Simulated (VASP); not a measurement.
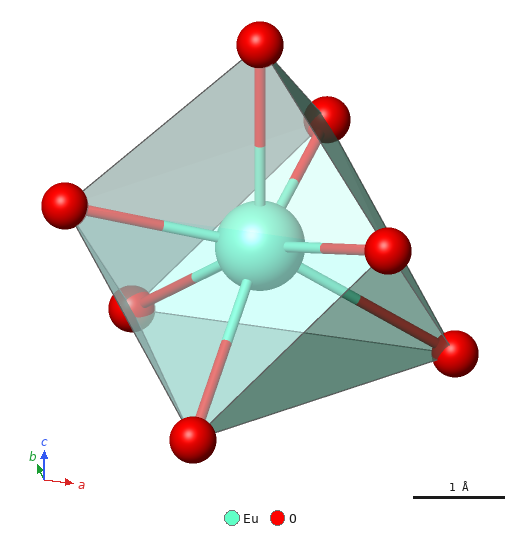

Coordination of Eu in Eu2O3 (P-3m1). Continuous shape measures are computed against ideal polyhedra (0 is ideal; above about 3 the distortion is strong). Origin: the geometry relaxed with VASP, VASP Kohn-Sham DFT of a periodic cell, PW91, VASP PAW PBE potentials, recommended.

Question: Name the coordination polyhedron and say how regular it is.

Answer: EuO7: a slightly distorted capped octahedron (coordination number 7, S = 0.82; next best capped trigonal prism, S = 2.6).

Question: How long are the bonds?

Answer: 3 × Eu–O 2.27 Å, 1 × Eu–O 2.40 Å and 3 × Eu–O 2.62 Å. The next neighbour, not counted, lies at 3.55 Å.

Timing: the PW91 cell relaxation behind this (5 atoms in its input) took 38 min of wall time on one MPI rank of AMD EPYC 9R14 (Zen 4). The host was shared with other jobs, which can slow a run.
